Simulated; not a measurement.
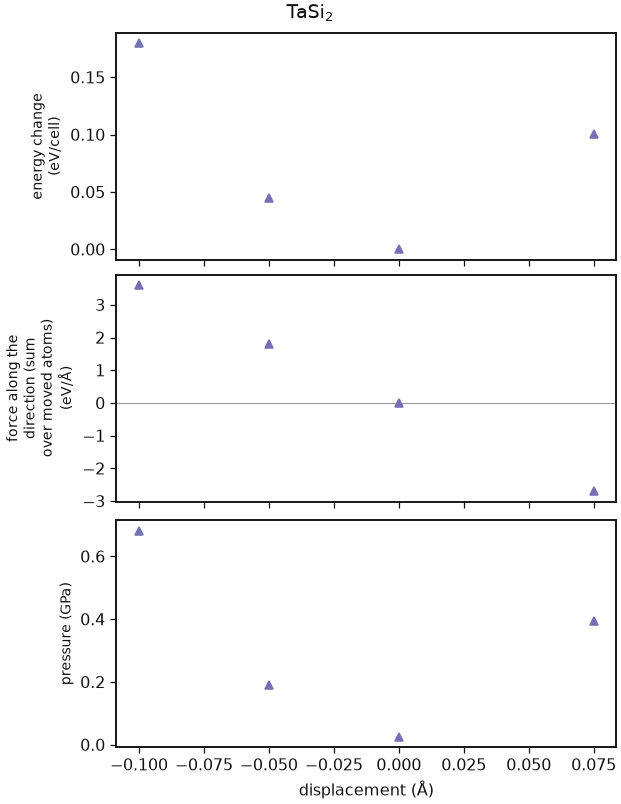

Figure. Energy change, force along the direction (sum over moved atoms) and pressure against displacement for TaSi₂, space group P6_222 (No. 180).

The energy rises on both sides of the starting structure, which is therefore the lowest of these points. The energy change is 0.1798 eV/cell at displacement −0.100 Å and 0.1010 eV/cell at 0.075 Å; the lowest computed point is at displacement 0.000 Å (0.0000 eV/cell). The force along the direction (sum over moved atoms) falls from 3.61 eV/Å at displacement −0.100 Å to −2.70 eV/Å at 0.075 Å, and changes sign near 0.000 Å. The pressure goes from 0.682 GPa at displacement −0.100 Å to 0.395 GPa at 0.075 Å, not monotonically, with a low of 0.025 GPa at 0.000 Å.

How it was computed, with an electronic-structure code: all atoms of one element of a crystal moved along a line, all else fixed, by plane-wave density functional theory with PAW datasets, free energies less that of the undisturbed cell, pressure positive in compression; scalar-relativistic. Level: PBEsol, no spin polarisation.

```csv
setting,value
wave cutoff,420 eV
k mesh,12×12×6
occupations,Gaussian
smearing width,0.15 eV
k shift,"(0, 0, 0) (mesh steps)"
start,relaxed
moved element,Ta
direction,"(0, 1, 0) (Cartesian unit vector)"
```

Structure:
```
CELL_PARAMETERS angstrom
4.76086 0.00000 0.00000
-2.38043 4.12303 0.00000
0.00000 0.00000 6.55578
ATOMIC_POSITIONS crystal
Ta 0.50000 0.00000 0.50000
Ta 0.50000 0.50000 0.83333
Ta 0.00000 0.50000 0.16667
Si 0.15927 0.31854 0.50000
Si 0.84073 0.15927 0.83333
Si 0.68146 0.84073 0.16667
Si 0.84073 0.68146 0.50000
Si 0.15927 0.84073 0.83333
Si 0.31854 0.15927 0.16667
```

Run times: 4 of the runs behind this (PBEsol single point; inputs of 9 atoms) took 16 to 77 s of wall time each, on 2 threads of Arm Neoverse V2. Launch command: `dft run input.yaml --threads 2 --pin off --max-ram 5120MiB --backend cpu --events-out ev --progress --plain --runs-dir out`. The hosts were shared with other jobs. The program was a development build.
